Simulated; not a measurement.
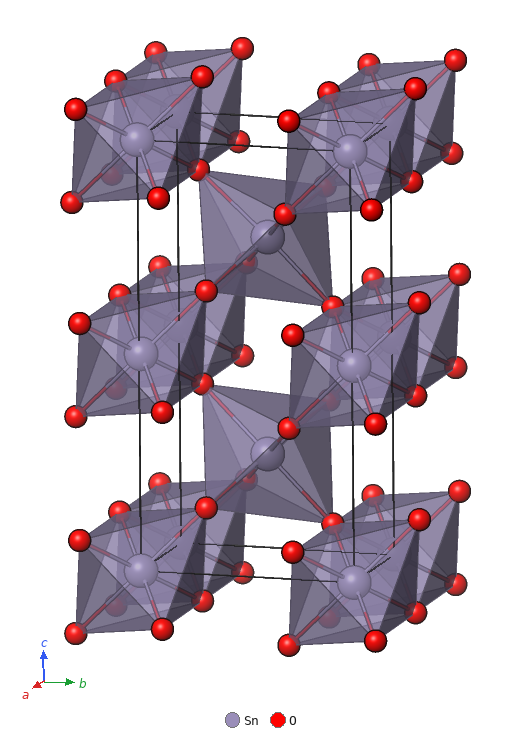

Polyhedral drawing of the structure, looking slightly off an axis. The unit cell is drawn as a box. A few atoms beyond the faces are included.

SnO₂, a = 3.20 Å, b = 4.76 Å, c = 9.53 Å, α = 90.00°, β = 88.07°, γ = 90.00°.

Theory: DFT r2SCAN, scalar-relativistic, plane waves, PAW. Numerical settings: a basis cut at 500 eV, 8×6×3 k-mesh, Gaussian smearing of 0.05 eV, no spin polarisation.

What is the band gap, if any?

Answer. A semiconductor at this level, with a gap of 1.78 eV on the k-mesh (the true edges may lie between mesh points, so the gap can be somewhat smaller).

What is the pressure at this volume?

Answer. The computed pressure is 2.3 GPa (compressed: it would expand). The stress isn't hydrostatic: its largest component is 4.9 GPa in size.

The model was built from a structure listed in the Materials Project. The cell was then strained or its atoms displaced on purpose. It went into a calculation with the program.

At this level of theory the run's own cell isn't at rest (forces up to 4.7 eV/Å), so its distances can differ from those at equilibrium, the more so the softer the solid.

Run time: the r2SCAN single point behind this (12 atoms in its input) took 31 s of wall time on 2 threads of Intel Xeon 6975P-C (Granite Rapids), with a peak memory of 1 GiB. The command was `dft run input.yaml --threads 2 --pin off --max-ram 5120MiB --backend cpu --events-out ev --progress --plain --runs-dir out`. The host was shared with other jobs. The program was a development build.
